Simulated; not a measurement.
**Y₂SeO₂: density, localisation and related maps**

Input file:

```
crystal:
  lattice:
    - [3.8830802775, 0.0, 0.0]
    - [-1.9415401387, 3.3628461652, 0.0]
    - [0.0, 0.0, 6.616945497]
  atoms:
    - { symbol: "Y", position: [0.3333333333, 0.6666666667, 0.29100557] }
    - { symbol: "Y", position: [0.6666666667, 0.3333333333, 0.70899443] }
    - { symbol: Se, position: [0.0, 0.0, 0.0] }
    - { symbol: O, position: [0.3333333333, 0.6666666667, 0.62565032] }
    - { symbol: O, position: [0.6666666667, 0.3333333333, 0.37434968] }
basis:
  ecutwfc: 420
kpoints:
  mp_grid: { grid: [9, 9, 6] }
hamiltonian:
  xc: pbe
scf:
  occupations: { method: gaussian, width: 0.05 }
output:
  forces: true
  stress: true
  eigenvalues: true
  write_density: true
  write_potential: true
  elf: true
  volumetric_format: npy
```

Launched as:

```sh
dft run input.yaml --threads 1 --pin off --max-ram 1228MiB --backend cpu --events-out ev --progress --plain --runs-dir out
```

Below, planes, directions and counts refer to the conventional cell (a = 3.88 Å, b = 3.88 Å, c = 6.62 Å, α = 90.00°, β = 90.00°, γ = 120.00°).

Space group P-3m1; a cell that goes back to a database of computed crystals (as listed there, or changed since), not necessarily the ambient phase.

The calculation used an electronic-structure code, DFT PBE, scalar-relativistic, plane waves, PAW.

The density is the valence pseudo-density of a PAW calculation; it isn't the true density close to the nuclei.

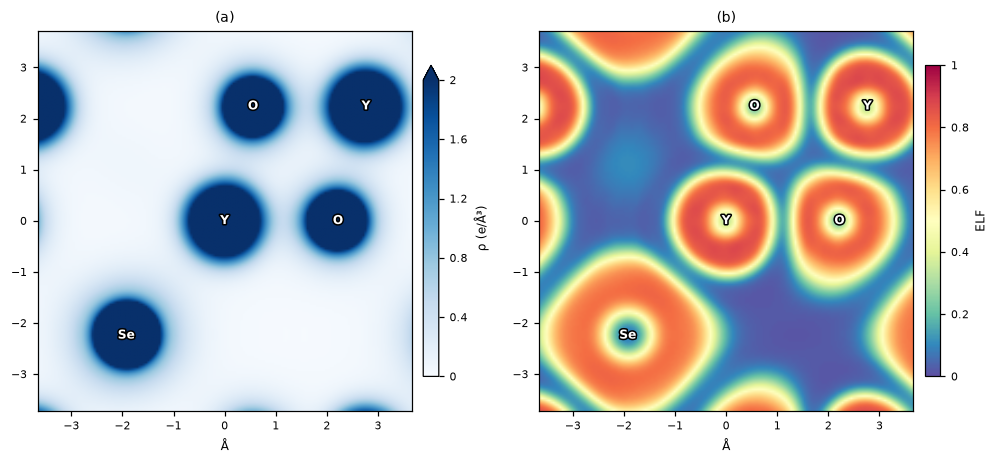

Figure 1. (a) valence pseudo-density; (b) ELF on the (110) plane of the conventional cell.

Question: What do the fields say about this system?

Answer: The section cuts through Y, Se and O sites. Y–O (2.21 Å): ρ at the midpoint is about 0.51 e/Å³; the ELF peaks at about 0.85 in the valence shell of O, 0.6 Å from its nucleus, and drops to about 0.15 between the two atoms; an ionic contact with no shared pair. Y–Se (2.96 Å): ρ at the midpoint is about 0.22 e/Å³; the ELF is about 0.30 at the midpoint and 0.15 at its lowest between the atoms: an ionic contact with no shared pair. Y–O (2.31 Å): the density is about 0.4 e/Å³ at the midpoint; the ELF peaks at about 0.85 in the valence shell of O, 0.6 Å from its nucleus, and drops to about 0.15 between the two atoms; a largely ionic contact. Between the atoms the lowest density in this plane is 0.02 e/Å³. The features right at Y lie inside the PAW spheres, where the map follows smoothed inner orbitals and isn't to be read closely.

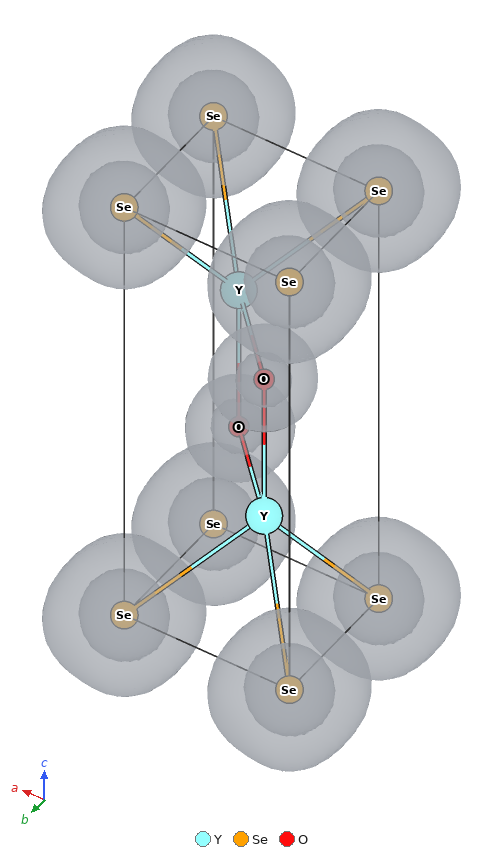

Figure 2. Isosurface of the ELF at 0.75 (grey), seen at an oblique angle. Core shells and regions of very low density are left out. Sticks mark near contacts.

Question: Identify the bonds, lone pairs and shells in this picture.

Answer: The surface consists of two regions wrapped around O (the valence shell of each) and one region wrapped around Se (its valence shell), counted in one cell of 5 atoms. Any copies at cell faces, edges or corners count once.

Question: Does the calculation make it a metal, or give it a gap?

Answer: It is gapped, with a Kohn–Sham gap of 2.4 eV at the computed k-points, an upper bound to the gap of this method.

Cost: the PBE single point behind this (5 atoms in its input) needed 21 s of wall time on one thread of Arm Neoverse N1. The host was shared with other jobs. The program was a development build.
